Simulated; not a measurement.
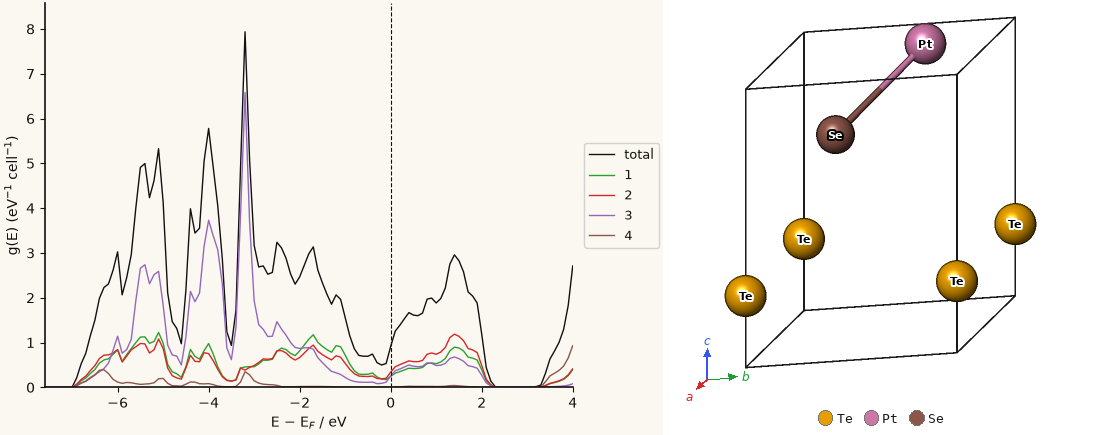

Density of states, beside the structure. Energies are counted from the Fermi level. The partial curves are projected on Löwdin-orthogonalised atomic shells.

System: TePtSe, space group P3m1 (No. 156), 3 atoms in the cell; a = 3.95 Å, b = 3.95 Å, c = 5.23 Å, α = 90.00°, β = 90.00°, γ = 120.00°.

Level of theory: DFT PBE, scalar-relativistic, plane waves, PAW, no spin polarisation, 12×12×10 k mesh, Gaussian smearing of 0.1 eV.

The numbered curves are projections. Which is which? The candidates: Pt 5d, Pt 6s, Se 4p, Te 5p.

Answer. 1 is Se 4p; 2 is Te 5p; 3 is Pt 5d; 4 is Pt 6s.

What is the density of states at the Fermi level?

Answer. It is a metal. The density of states at the Fermi level isn't well fixed here: it changes fast, and within 0.3 eV it runs from 0.5 to 1.5 per eV and cell.

Spin-orbit coupling is left out, which matters for Pt.

Timing: the PBE single point behind this (3 atoms in its input) took 5 min on one thread of Intel Xeon at 2.5 GHz (Skylake/Cascade Lake), with a peak memory of 0.7 GiB. The host was shared, and the program was a development build.
